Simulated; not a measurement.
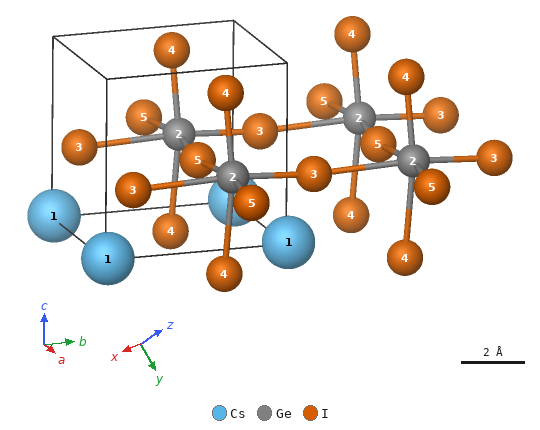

A scan of crystalline CsGeI₃ (R3m): the cell is strained in shear in the yz plane, with the atoms kept at their fractional coordinates. x, y and z are the Cartesian axes of the input. The picture shows the reference cell. The picture is a ball-and-stick view of the cell of the calculation, repeated 2 × 2 × 1 with one cell outlined, seen slightly off an axis.

The calculation used DFT r2SCAN, scalar-relativistic, plane waves, PAW. (plane-wave cutoff 500 eV; k-point mesh 6 × 6 × 6; occupations gaussian; smearing width 0.05 eV; no spin polarisation). Energies (free energies at the smearing named) are counted from the cell as listed in its source, which wasn't relaxed.

Input file:
```yaml
crystal:
  lattice:
    - [4.1790992358, 2.4128040687, 3.5366]
    - [-4.1790992358, 2.4128040687, 3.5366]
    - [0.0, -4.8256081375, 3.5366]
  atoms:
    - { symbol: Cs, position: [0.01, 0.01, 0.01] }
    - { symbol: Ge, position: [0.53943, 0.53943, 0.53943] }
    - { symbol: I, position: [0.50693, 0.99874, 0.50693] }
    - { symbol: I, position: [0.50693, 0.50693, 0.99874] }
    - { symbol: I, position: [0.99874, 0.50693, 0.50693] }
basis:
  ecutwfc: 500
kpoints:
  mp_grid: { grid: [6, 6, 6] }
hamiltonian:
  xc: r2scan
scf:
  occupations: { method: gaussian, width: 0.05 }
output:
  forces: true
  stress: true
  eigenvalues: true
  write_density: true
  write_potential: true
  elf: true
  volumetric_format: npy
```

Run as
```bash
dft run input.yaml --threads 1 --pin off --max-ram 2560MiB --backend cpu --events-out ev --progress --plain --runs-dir out
```

**Give the energy at each point (the strain: −0.040, −0.020, 0.000, 0.010, 0.030, 0.040).**

```csv
engineering shear strain,energy change (meV/atom)
−0.040,3.00
−0.020,0.76
0.000,0.00
0.010,0.19
0.030,1.74
0.040,3.12
```

Of the computed points the lowest is at the strain 0.00, 0.00 meV/atom. The curvature at zero strain, (1/V) d²E/dε², is about 14 GPa; it is C₄₄ with clamped ions. The distortion takes the space group from R3m to Cm. At the strain −0.04 the cell of the drawing goes a 5.983 → 5.926 Å, b 5.983 → 5.926 Å, c 5.983 → 6.097 Å, α 88.6° → 88.1°, β 88.6° → 88.1°, γ 88.6° → 89.7°.

Timing: 6 of the runs behind this (r2SCAN single point; inputs of 5 atoms) took 91 s to 2.4 min of wall time each (median 2.4 min), on one thread of Arm Neoverse V1. The hosts were shared, so the times are rough. The program was a development build.
